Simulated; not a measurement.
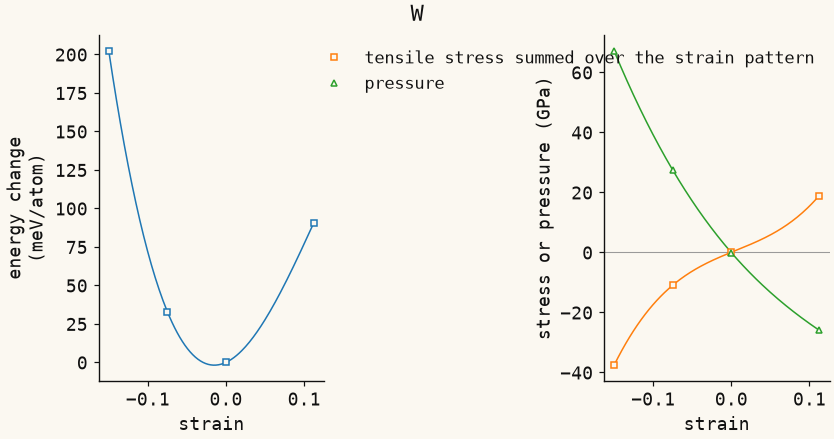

The picture above shows the energy change, tensile stress summed over the strain pattern and pressure against strain for W, space group Fm-3m (No. 225).

Cell as given: a = 2.827 Å, b = 2.827 Å, c = 2.827 Å, α = 60.00°, β = 60.00°, γ = 60.00°; 1 atom.

Computed with an electronic-structure code: homogeneous strain of a crystal along one Voigt pattern with engineering shear, fractional coordinates fixed, by plane-wave density functional theory with PAW datasets, free energies less that of the undisturbed cell, pressure positive in compression; scalar-relativistic. Level: PBEsol, no spin polarisation.

| setting | value |
| --- | --- |
| wave cutoff | 420 eV |
| k mesh | 26×26×26 |
| occupations | Gaussian |
| smearing width | 0.15 eV |
| k shift | (0, 0, 0) (mesh steps) |
| start | relaxed |
| strain pattern | (0, 1, 0, 0, 0, 0) (xx yy zz yz xz xy with engineering shear) |

Give the values behind the plot as a table.

```tsv
strain	energy change (meV/atom)	tensile stress summed over the strain pattern (GPa)	pressure (GPa)
-0.1500	202	-37.6	67.1
-0.0750	33	-10.9	27.4
0.0000	0	0.1	-0.1
0.1125	91	19.0	-26.0
```

Timing: 4 of the runs behind this (PBEsol single point) took 2.7 to 11 s of wall time each, on one thread of Intel Xeon Platinum 8488C (Sapphire Rapids). Launch command: `dft run input.yaml --threads 1 --pin off --max-ram 2560MiB --backend cpu --events-out ev --progress --plain --runs-dir out`. The hosts were shared, and the program was a development build.
